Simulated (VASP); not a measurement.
## What a change does: geometry relaxation on ZnS

System: ZnS (P6₃mc, 12 atoms in the cell).
Method of the first run: Kohn-Sham DFT of a periodic cell, PBE, VASP PAW PBE potentials, recommended, no spin polarisation (VASP 6.6.1).

The structure derives from an entry of the Crystallography Open Database. 

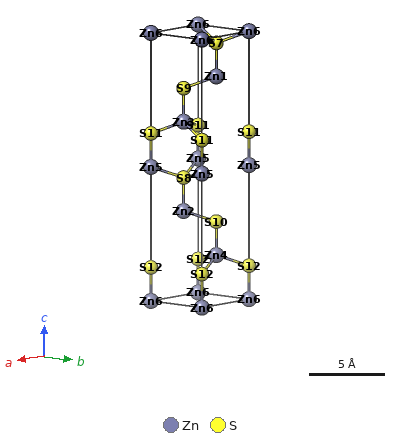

**Figure 1.** The starting structure (ball-and-stick view of the cell of the calculation, seen at an oblique angle; atoms are numbered from 1 in the order of the input). Near neighbours in the crystal (not all of them lie inside the picture): Zn has 4 S at 2.33 to 2.34 Å; S has 4 Zn at 2.33 to 2.34 Å.

### INCAR, the first run
```
PREC = Accurate
ENCUT = 600
EDIFF = 1E-6
ISMEAR = -1
SIGMA = 0.05
LREAL = F
LASPH = T
NELM = 80
ALGO = Normal
ISIF = 3
LWAVE = F
LCHARG = F
GGA = PE
IBRION = 2
NSW = 60
EDIFFG = -0.01
```

### KPOINTS, the first run
```
regular mesh
0
Gamma
  8 8 2
```

### POSCAR, the first run
```
ZnS
1.0
    3.8120000000      0.0000000000      0.0000000000
   -1.9060000000      3.3012888392      0.0000000000
    0.0000000000      0.0000000000     18.6899900000
Zn S
6 6
Direct
    0.3333333333      0.6666666667      0.8333300000
    0.6666666667      0.3333333333      0.3333300000
    0.6666666667      0.3333333333      0.6666700000
    0.3333333333      0.6666666667      0.1666700000
    0.0000000000      0.0000000000      0.5000000000
    0.0000000000      0.0000000000      0.0000000000
    0.3333333333      0.6666666667      0.9583300000
    0.6666666667      0.3333333333      0.4583300000
    0.6666666667      0.3333333333      0.7916700000
    0.3333333333      0.6666666667      0.2916700000
    0.0000000000      0.0000000000      0.6250000000
    0.0000000000      0.0000000000      0.1250000000
```

Command:
```bash
cat potpaw_PBE.64/Zn/POTCAR potpaw_PBE.64/S/POTCAR > POTCAR
mpirun -np 1 vasp_std > vasp.out
```

Hardware: 1 thread of Intel Xeon (Emerald Rapids), 450 GiB of memory available, shared host.

### OSZICAR and lines of OUTCAR (the first run)
```
N       E                     dE             d eps       ncg     rms          rms(c)
DAV:   1     0.102822450698E+04    0.10282E+04   -0.53454E+04  2560   0.226E+03
DAV:   2     0.121960135415E+03   -0.90626E+03   -0.87614E+03  2560   0.533E+02
DAV:   3    -0.339364449856E+02   -0.15590E+03   -0.15247E+03  2880   0.187E+02
DAV:   4    -0.434201619318E+02   -0.94837E+01   -0.94372E+01  2952   0.459E+01
DAV:   5    -0.436144227849E+02   -0.19426E+00   -0.19406E+00  3040   0.665E+00    0.172E+01
DAV:   6    -0.409470159761E+02    0.26674E+01   -0.56078E+00  3808   0.450E+01    0.132E+01
DAV:   7    -0.412908259785E+02   -0.34381E+00   -0.97741E+00  3000   0.102E+01    0.475E+00
[...]
DAV:   4    -0.411032160902E+02    0.10394E-05   -0.18100E-06  1976   0.176E-02    0.432E-03
DAV:   5    -0.411032160032E+02    0.87035E-07   -0.12661E-06  1504   0.168E-02
   5 F= -.41103216E+02 E0= -.41103216E+02  d E =-.374134E-04
       N       E                     dE             d eps       ncg     rms          rms(c)
DAV:   1    -0.411032095577E+02    0.65326E-05   -0.15978E-02  2560   0.501E-01    0.648E-02
DAV:   2    -0.411032538638E+02   -0.44306E-04   -0.68877E-04  3056   0.140E-01    0.272E-02
DAV:   3    -0.411032464791E+02    0.73847E-05   -0.17736E-05  3016   0.314E-02    0.205E-02
DAV:   4    -0.411032422767E+02    0.42024E-05   -0.79967E-06  2672   0.250E-02    0.793E-03
DAV:   5    -0.411032421884E+02    0.88330E-07   -0.43630E-06  2408   0.245E-02
   6 F= -.41103242E+02 E0= -.41103242E+02  d E =-.635985E-04
[... from OUTCAR:]
  free energy    TOTEN  =       -41.10324219 eV
  energy without entropy =      -41.10324219  energy(sigma->0) =      -41.10324219
 E-fermi :   2.9044     XC(G=0):  -9.5154     alpha+bet : -7.8659
  free  energy   TOTEN  =       -41.1032421884 eV
  energy  without entropy=      -41.1032421882  energy(sigma->0) =      -41.10324219
```

The input of the second run differs as follows (lines with − go, lines with + come):
```diff
-NELM = 80
+NELM = 100
+IVDW = 2
```

How does the second run compare with the first run?

The total energies belong to different models, so their difference says nothing on which is more stable or more accurate. The gap on the mesh goes from 2.03 to 2.08 eV. The volume per atom goes from 20.21 to 19.95 Å³. The SCF takes 68 iterations over all geometry steps against 54.

### OSZICAR and lines of OUTCAR (the second run)
```
N       E                     dE             d eps       ncg     rms          rms(c)
DAV:   1     0.102822450698E+04    0.10282E+04   -0.53454E+04  2560   0.226E+03
DAV:   2     0.121960135416E+03   -0.90626E+03   -0.87614E+03  2560   0.533E+02
DAV:   3    -0.339364449856E+02   -0.15590E+03   -0.15247E+03  2880   0.187E+02
DAV:   4    -0.434201619318E+02   -0.94837E+01   -0.94372E+01  2952   0.459E+01
DAV:   5    -0.436144227849E+02   -0.19426E+00   -0.19406E+00  3040   0.665E+00    0.172E+01
DAV:   6    -0.409470159760E+02    0.26674E+01   -0.56078E+00  3808   0.450E+01    0.132E+01
DAV:   7    -0.412908259785E+02   -0.34381E+00   -0.97741E+00  3000   0.102E+01    0.475E+00
[...]
DAV:   6    -0.410940887296E+02   -0.91889E-06   -0.13565E-05  2808   0.503E-02    0.838E-03
DAV:   7    -0.410940887729E+02   -0.43268E-07   -0.15864E-06  1672   0.167E-02
   7 F= -.44005541E+02 E0= -.44005541E+02  d E =-.553149E-03
       N       E                     dE             d eps       ncg     rms          rms(c)
DAV:   1    -0.410938650376E+02    0.22369E-03   -0.13927E-02  2712   0.546E-01    0.588E-02
DAV:   2    -0.410938589013E+02    0.61363E-05   -0.37532E-04  3384   0.165E-01    0.211E-02
DAV:   3    -0.410938567589E+02    0.21424E-05   -0.29212E-05  3032   0.311E-02    0.148E-02
DAV:   4    -0.410938555272E+02    0.12318E-05   -0.26204E-06  2464   0.382E-02    0.748E-03
DAV:   5    -0.410938554653E+02    0.61833E-07   -0.20453E-06  1944   0.112E-02
   8 F= -.44005558E+02 E0= -.44005558E+02  d E =-.169610E-04
[... from OUTCAR:]
  energy without entropy =      -41.09385547  energy(sigma->0) =      -41.09385547
 E-fermi :   3.0732     XC(G=0):  -9.5751     alpha+bet : -7.9666
  external pressure =       -0.05 kB  Pullay stress =        0.00 kB
  free  energy   TOTEN  =       -44.0055578823 eV
  energy  without entropy=      -44.0055578823  energy(sigma->0) =      -44.00555788
```

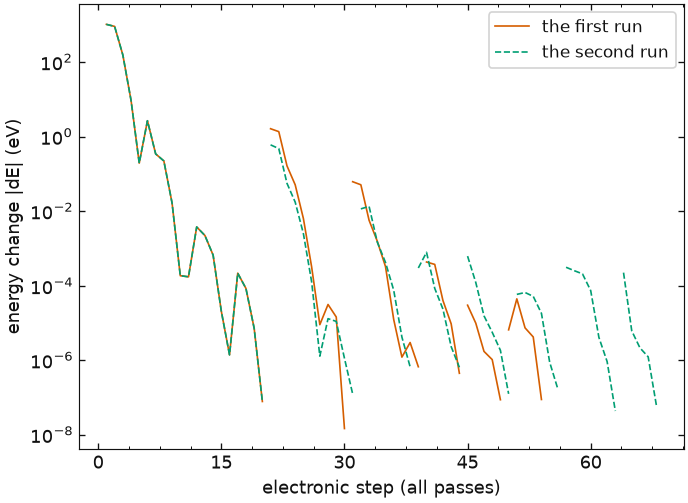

**Figure 2.** Convergence of the two runs: energy change |dE| against the electronic step. A break in a curve parts two SCF passes. The first run takes 54 steps in all, and the second run takes 68.

### The two runs side by side

| quantity | the first run | the second run |
| --- | --- | --- |
| outcome | converged | converged |
| free energy per atom (eV) | −3.4253 | −3.6671 |
| gap on the mesh (eV) | 2.03 | 2.08 |
| pressure (GPa) | 0.01 | 0.00 |
| volume per atom (Å³) | 20.21 | 19.95 |
| largest force (eV/Å) | 0.007 | 0.002 |
| SCF iterations | 54 | 68 |
| irreducible k-points | 20 | 20 |

Time and hardware: of two timed runs behind this (inputs of 12 atoms), the shorter took 21 min of wall time and the longer 24 min, on one MPI rank of AMD EPYC 9R45 (Zen 5) or Intel Xeon Platinum 8559C (Emerald Rapids). Of these: PBE cell relaxation, 24 min. The machines were shared with other jobs.
